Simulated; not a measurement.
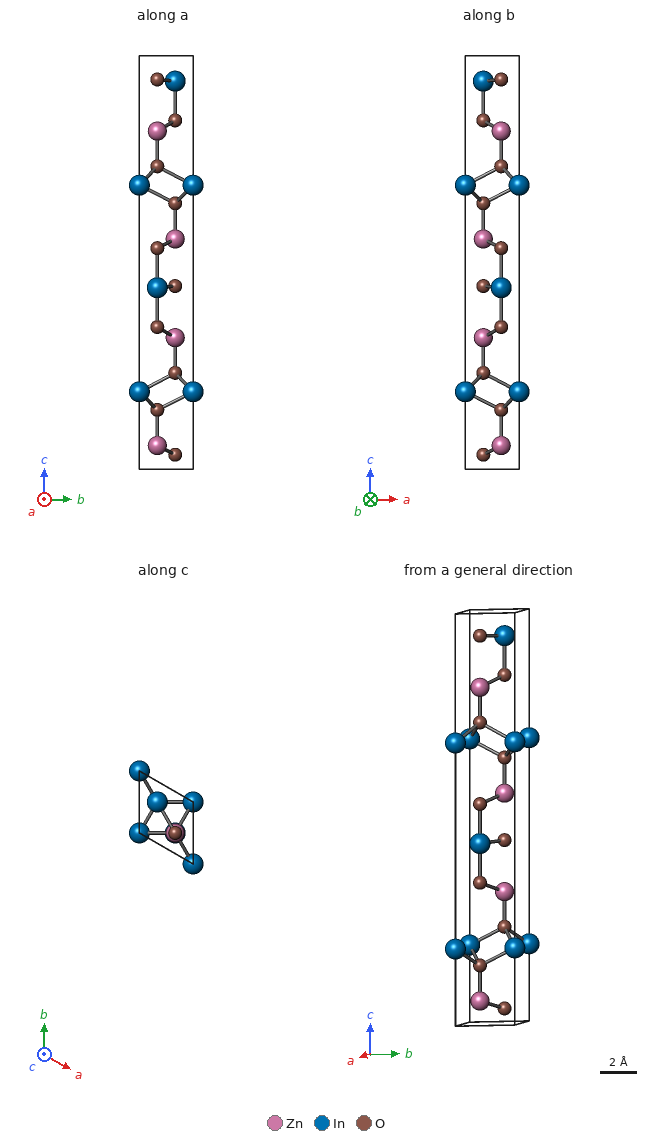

Drawn in the ball-and-stick manner and seen along the a axis, along the b axis, along the c axis and from a general direction. The box is the conventional unit cell; atoms on or close to its faces, edges and corners are drawn wherever they repeat.

Lattice: a = 3.48 Å, b = 3.48 Å, c = 23.20 Å, α = 90.00°, β = 90.00°, γ = 120.00°.

**Work out the formula from the picture.**

Zn2In2O5. The cell holds 4 Zn, 4 In, 10 O, counting shared atoms by their share.

**Identify the space group.**

P6_3mc (No. 186).

**How far does the bonding extend?**

The bonds build a three-dimensional framework.

The model was built from a structure listed in the Materials Project. Earlier steps of the study may have refined or changed the cell and positions. An electronic-structure calculation with the program was run on it.

At this level of theory the cell isn't at rest (stretched, at -7 GPa), so its distances can differ from those at equilibrium, the more so the softer the solid.

Run time: the run behind this (18 atoms in its input) took 71 s of wall time on one thread of Arm Neoverse V1. The command was `dft run input.yaml --threads 1 --pin off --max-ram 2560MiB --backend cpu --events-out ev --progress --plain --runs-dir out`. The host was shared, and the program was a development build.
